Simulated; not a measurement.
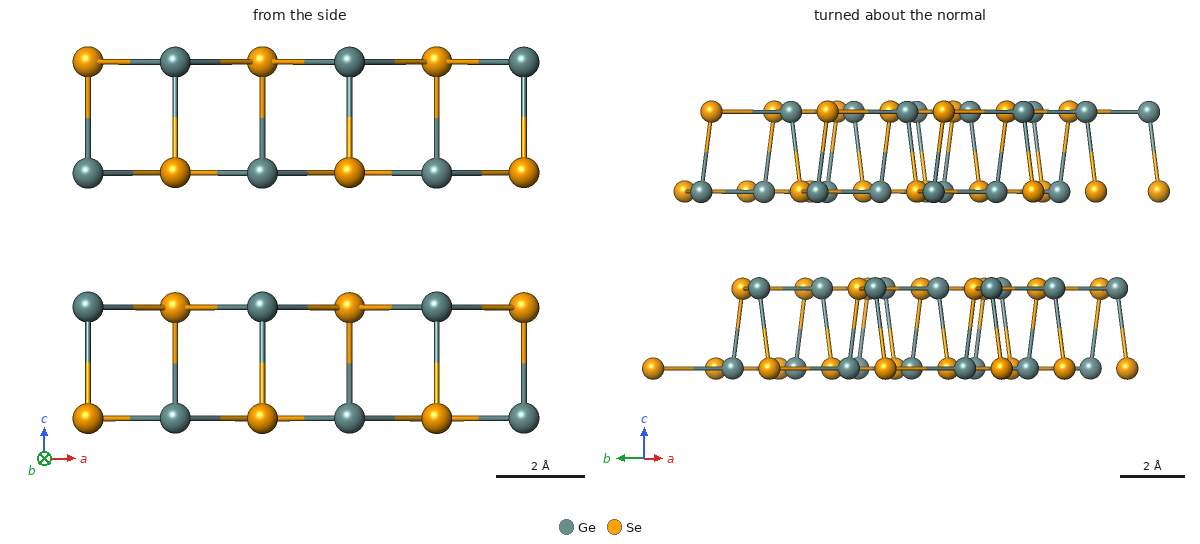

A ball-and-stick picture of a periodic slab, seen from the side and turned about the normal. The surface normal points up in side views; the vacuum is left out. 3×3 cells are drawn in the plane, with atoms at the edges repeated.

The cell holds 4 Ge, 4 Se.

Question: How is each face terminated?

Answer: The top face ends in Ge and Se, the bottom face in Ge and Se. The two faces are alike.

Question: Read the thickness off the scale bar.

Answer: About 8 Å from the lowest to the highest atom.

Question: Write the layer sequence, upper face first.

Answer: Four planes: GeSe / GeSe / GeSe / GeSe.

The structure comes from a structure as deposited in the Crystallography Open Database, from which, or from its relaxed cell, a slab was cut. The atoms were relaxed in a fixed cell with DFT PBE+D3(BJ), scalar-relativistic, plane waves, PAW.

Cost: the PBE+D3(BJ) relaxation behind this (8 atoms in its input) took 89 s on 4 threads of Intel Xeon 6975P-C (Granite Rapids), with a peak memory of 2.5 GiB. The host was shared, so the time is rough. The program was a development build.
